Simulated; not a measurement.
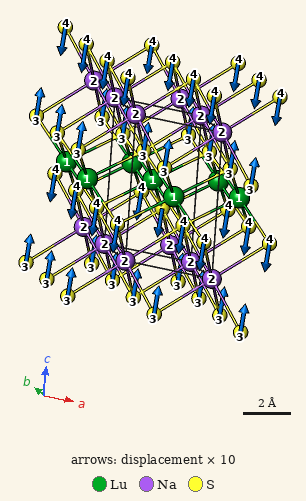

This is a relaxation of solid NaLuS$_{2}$ (set up in R-3m). The starting structure is drawn; blue arrows show the displacements (the part carried along by the change of the cell is left out), 10 times their true length.

Style: ball-and-stick. Shown: the cell of the calculation, repeated 1 × 2 × 1 with one cell outlined, slightly off an axis.

The start goes back to a measured structure.

Method: DFT, PAW plane waves, r2SCAN.

Input file:
```yaml
crystal:
  lattice:
    - [3.891502, 0.0, 0.0]
    - [-1.945751, 3.370141, 0.0]
    - [0.0, -2.246757, 6.617693]
  atoms:
    - { symbol: Lu, position: [0.5, 0.0, 0.5] }
    - { symbol: Na, position: [0.0, 0.0, 0.0] }
    - { symbol: S, position: [0.24146, 0.48292, 0.72438] }
    - { symbol: S, position: [0.75854, 0.51708, 0.27562] }
  symmetry: { tolerance: 0.0003 }
kpoints:
  mp_grid: { grid: [7, 7, 7], shift: [0, 0, 0] }
magnetization:
  spin_polarized: false
scf:
  occupations: { method: fermi_dirac }
  lower_state_search: "off"
hamiltonian:
  pseudopotentials: { kind: paw }
  xc: r2scan
basis:
  ecutwfc: 500
  fft_grid_basis: typed
relax:
  max_steps: 60
  cell: { p_target: 20.0 }
  f_tol: 0.03
output:
  forces: true
  stress: true
  eigenvalues: true
  bader: true
  populations: true
  elf: true
  write_potential: true
  volumetric_format: npy
  dos:
    e_range: [-12, 8]
    de: 0.05
    projected: { site_lists: { Lu: [Lu], Na: [Na], S: [S] } }
checkpoint:
  read: saved_state
```

Command:
```bash
dft run input.yaml --threads 2 --pin off --max-ram 3584MiB --backend cpu --events-out ev --progress --plain --runs-dir out
```

### Which element moves most?

Sulfur: up to 0.13 Å, against 0.00 Å for lutetium.

### What did the optimiser do to the structure, and how much energy did it gain?

Over 5 accepted moves (6 points after the start) the energy rises by 225 meV per atom. With the target pressure of 20 GPa, the enthalpy E + pV changes by −344 meV per atom. Largest force component: 0.03 eV/Å at the start, 0.00025 eV/Å at the end. The pressure goes from −0.32 to 19.99 GPa. The SCF was repeated once at an unchanged geometry on a basis and grid sized afresh for the cell, which shifted the energy by 0.7 meV per atom at most. The largest moves relative to the cell, 0.13 Å, are those of S3 and S4. S3 goes along [1 2 3]. Lu and Na stay in place. The drawn cell changes as follows: a = b 3.892 → 3.654 Å (−6.1 %), c 6.989 → 6.295 Å (−9.9 %), α 106.2° → 106.9°; the volume changes by −21.0 %. Among the contacts that change: Na2–S3 2.894 → 2.592 Å, Lu1–S3 2.693 → 2.565 Å. Among the angles between lasting bonds that change: S3–Na2–S3 84.5° → 89.6°, Na2–S3–Na2 84.5° → 89.6°, S3–Na2–S4 95.5° → 90.4°. The space group stays R-3m (No. 166). Cost: 66 s on 2 threads of Arm Neoverse V2, with other jobs on the host, peak memory 0.69 GiB.
